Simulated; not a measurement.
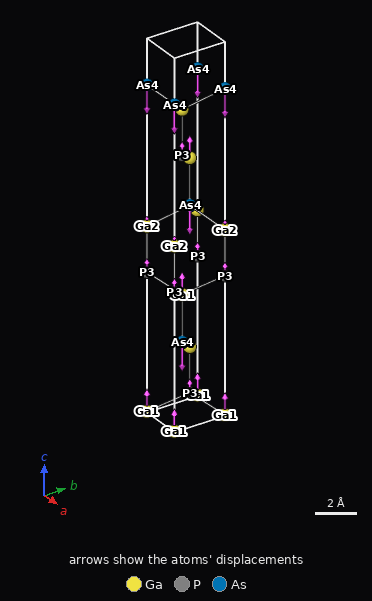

Lattice vibrations of solid Ga2AsP, at the zone centre. The optical levels lie at 68 (×2), 220, 250, 270 (×2), 340 (×2), 351 cm⁻¹. One mode is drawn. Displacements are drawn as pink arrows; their common scale and sign are arbitrary. The picture is a ball-and-stick view of the conventional cell (3 times the calculation's cell), seen slightly off an axis. Lengths and directions refer to the drawn axes.

Theory: DFT PBEsol, scalar-relativistic, plane waves, PAW. (plane-wave cutoff 420 eV; k-point mesh 12 × 12 × 12; occupations fixed; no spin polarisation)

Frequencies are those without the non-analytic (LO–TO) term.

Question: To which level does it belong?

Answer: The level at 250 cm⁻¹. This is the A₁ mode, optical level 3 of 6, counted from below, infrared- and Raman-active by symmetry. All motion is along c; it stretches the As–Ga bonds (2.45 Å); the kinetic energy is shared as As 64 %, Ga 33 %, P 3 %. Its infrared intensity is 2 (D/Å)²/amu.

Run time: the PBEsol phonon run behind this took 37 min (wall time) on 4 threads of AMD EPYC 9R45 (Zen 5), with a peak memory of 7.8 GiB. Command: `dft run input.yaml --threads 4 --pin off --max-ram 12288MiB --backend cpu --events-out ev --progress --plain --runs-dir out`. The host was shared with other jobs. The program was a development build.
